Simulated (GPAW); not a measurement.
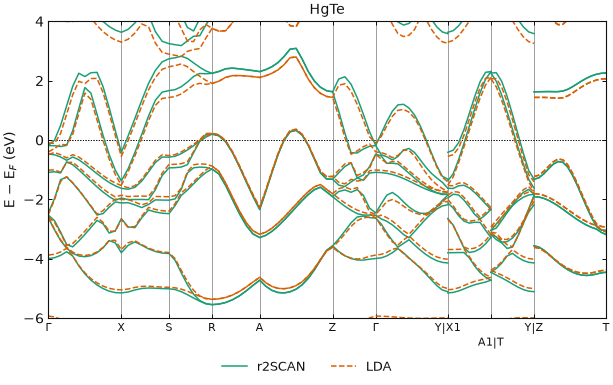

Band structures of HgTe, space group Cmcm, 4 atoms in the primitive cell (a = 4.58 Å, b = 4.58 Å, c = 5.80 Å, α = 90.00°, β = 90.00°, γ = 98.40°), by two methods on the same cell. Each is counted from its own Fermi level.

How do the methods compare?

Both give a metal. Levels within 1 eV of the Fermi level in either run differ by 0.09 eV on average and by 0.28 eV at most (between Γ and X).

Settings. r2SCAN: GPAW PAW data sets (gpaw-data 1.2.1), no spin polarisation, no spin-orbit coupling, 5×5×4 k mesh, 600 eV cutoff, Fermi-Dirac smearing of 0.05 eV (GPAW 26.7.0). LDA: the program's PAW data sets (release 1.2.1) made for this functional, no spin polarisation, no spin-orbit coupling, 5×5×4 k mesh, 600 eV cutoff, Fermi-Dirac smearing of 0.05 eV (GPAW).

In reduced coordinates of the cell that was run, X is (0.436, 0.436, 0), S is (0, 0.5, 0), R is (0, 0.5, 0.5), A is (0.436, 0.436, 0.5), Z is (0, 0, 0.5), Y is (−0.5, 0.5, 0), X1 is (−0.436, 0.564, 0), A1 is (−0.436, 0.564, 0.5) and T is (−0.5, 0.5, 0.5). Bands are joined in order of energy. The cell is at −5 GPa in LDA and −1 GPa in r2SCAN. Spin-orbit coupling is left out, which matters for Hg and Te. The k mesh is thin for a metal, so its Fermi level is uncertain. The usual form of HgTe is zincblende. r2SCAN: the PAW data sets were made with another functional.

Wall times with 4 atoms in the input: LDA band structure, 2.8 min; r2SCAN band structure, 6 min. They ran on one thread of AMD EPYC 9R45 (Zen 5). The times give a sense of scale, and aren't a controlled comparison. The hosts were shared with other jobs, which can slow a run.
